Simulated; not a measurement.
```xyz
8
Lattice="4.0705 0.0000 0.0000 0.0000 4.0705 0.0000 0.0000 0.0000 4.0705" Properties=species:S:1:pos:R:3 pbc="T T T"
Al    2.0353    0.0000    0.0000
Al    0.0000    2.0353    0.0000
Al    0.0000    0.0000    2.0353
Al    2.0353    2.0353    2.0353
N     0.0000    0.0000    0.0000
N     2.0353    2.0353    0.0000
N     2.0353    0.0000    2.0353
N     0.0000    2.0353    2.0353
```

Space group Fm-3m; a structure from a database of computed crystals, not necessarily the ambient phase.

The calculation used an electronic-structure code, DFT PBE, scalar-relativistic, plane waves, PAW.

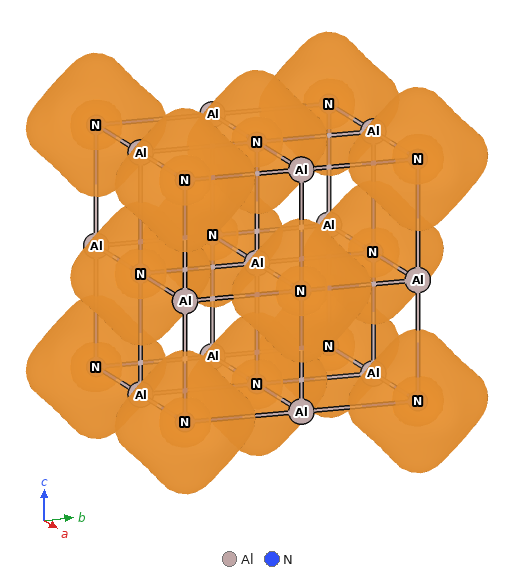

AlN. Isosurface of the electron localisation function at 0.65 (orange), seen slightly off an axis. Core shells and regions of very low density are left out. Sticks mark near contacts.

In a PAW calculation such maps are meaningful between the atoms, not at the nuclei.

**Describe the localisation domains.**

The ELF exceeds this value in four regions on N in which the atom's valence shell and bonds are merged, counted in one cell of 8 atoms. Regions shared between cells count once. Along the contacts the grid gives the following. Al–N (2.04 Å): the ELF peaks at about 0.85 in the valence shell of N, 0.7 Å from its nucleus, and is about 0.80 at the midpoint.

**Metal or insulator at this level of theory?**

It is gapped, with a Kohn–Sham gap of 4.4 eV on the k-point mesh (the band edges may lie off the mesh, which would make the gap smaller).

Cost: the run behind this (2 atoms in its input) needed 2.9 s of wall time on one thread of AMD EPYC (Zen 3), with a peak memory of 0.28 GiB. Launch command: `dft run input.yaml --threads 1 --pin off --max-ram 2560MiB --backend cpu --events-out ev --progress --plain --runs-dir out`. The host was shared, so the time is rough. The program was a development build.
